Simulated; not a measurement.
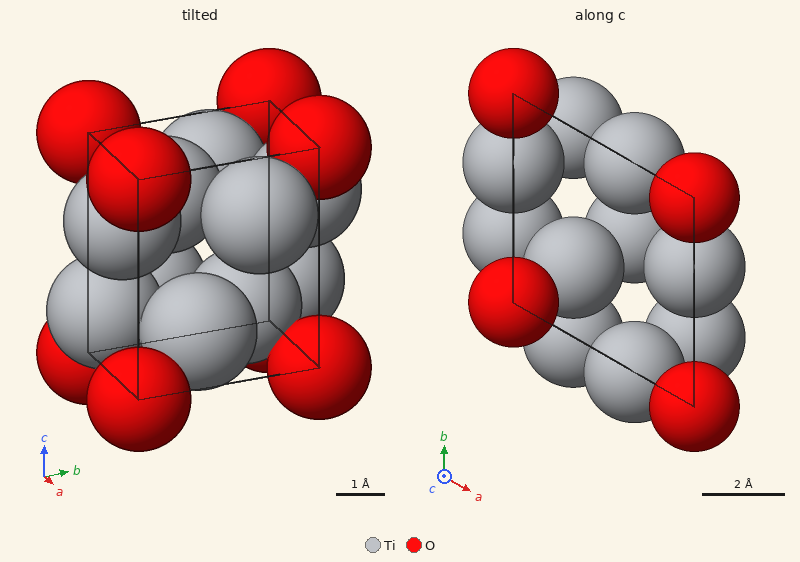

A space-filling rendering, viewed slightly off an axis and along the c axis. The wireframe shows the conventional unit cell.

Ti6O, space group P-31m (No. 162), a = 5.10 Å, b = 5.10 Å, c = 4.73 Å, α = 90.00°, β = 90.00°, γ = 120.00°.

The calculation used DFT r2SCAN, scalar-relativistic, plane waves, PAW, with wavefunction cutoff 500 eV, a 12×12×8 sampling of the Brillouin zone, Gaussian smearing of 0.15 eV, no spin polarisation.

**What does the calculation say: metal or gapped?**

No gap: in this calculation bands cross the Fermi level.

**State the hydrostatic pressure.**

The computed pressure is 0.0 GPa, close to zero.

The model was built from a structure as deposited in the Crystallography Open Database. Earlier steps of the study, as a rule a relaxation of our own, may have changed the cell and positions, so they can lie some per cent off the listed ones. It went into a calculation with the program.

Time and hardware: the r2SCAN single point behind this (7 atoms in its input) took 59 s on 2 threads of Arm Neoverse V1, with a peak memory of 0.97 GiB. The host was shared, so the time is rough. The program was a development build.
